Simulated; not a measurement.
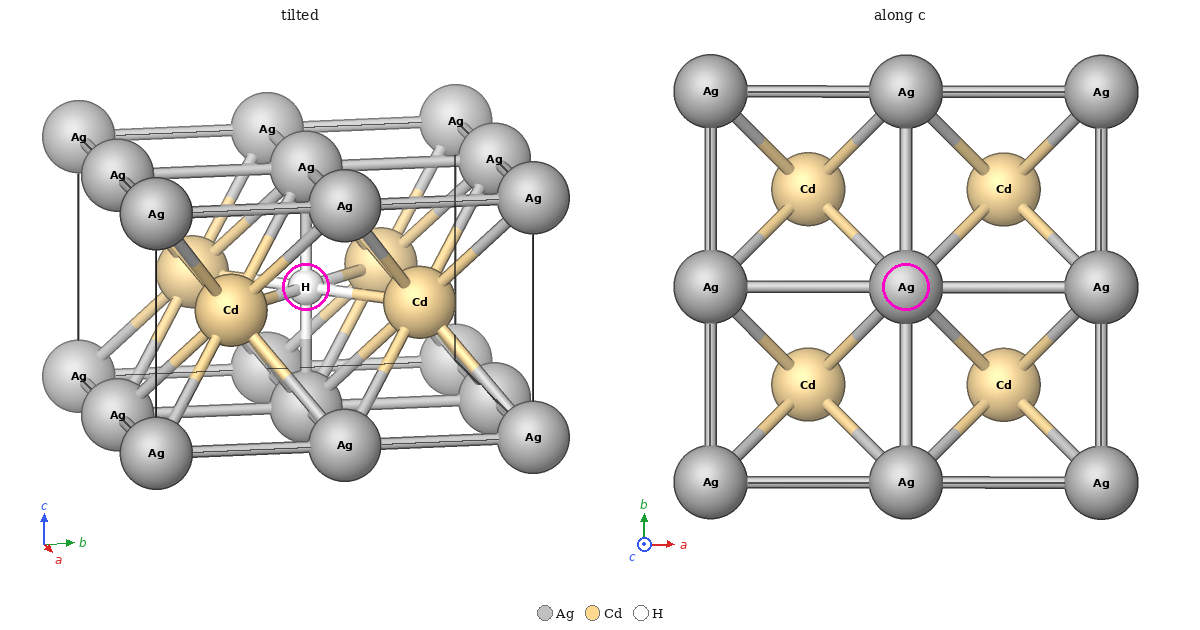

View slightly off an axis and along the c axis, drawn as a ball-and-stick model. The frame is the unit cell; atoms at its boundary are shown with their periodic copies.

Unit-cell dimensions: a = 6.249 Å, b = 6.249 Å, c = 3.974 Å, α = 90.00°, β = 90.00°, γ = 90.08°.

> Which compound is drawn?

Cd4Ag4H. The cell holds 4 Cd, 4 Ag, 1 H, counting shared atoms by their share.

> Describe the circled atom and its bonds.

It is the only hydrogen atom in the cell, bonded to four Cd and two Ag in a distorted octahedral arrangement (about 2.2 Å to Cd, 2.0 Å to Ag).

> What are the neighbours of Cd?

Each Cd has eight Ag and one H (about 3.0 Å to Ag, 2.2 Å to H). Some metal-metal contacts may not be counted.

> How do the bonded atoms link up through the crystal?

The bonds build a three-dimensional framework.

Origin of the cell: a structure based on an entry of the Materials Project. Earlier steps of the study may have refined or changed the cell and positions. A calculation with the program used it as input.

Run time: the PBE single point behind this (9 atoms in its input) took 9.1 s on 2 threads of Arm Neoverse V2, with a peak memory of 0.59 GiB. The command was `dft run input.yaml --threads 2 --pin off --max-ram 5120MiB --backend cpu --events-out ev --progress --plain --runs-dir out`. The host was shared, and the program was a development build.
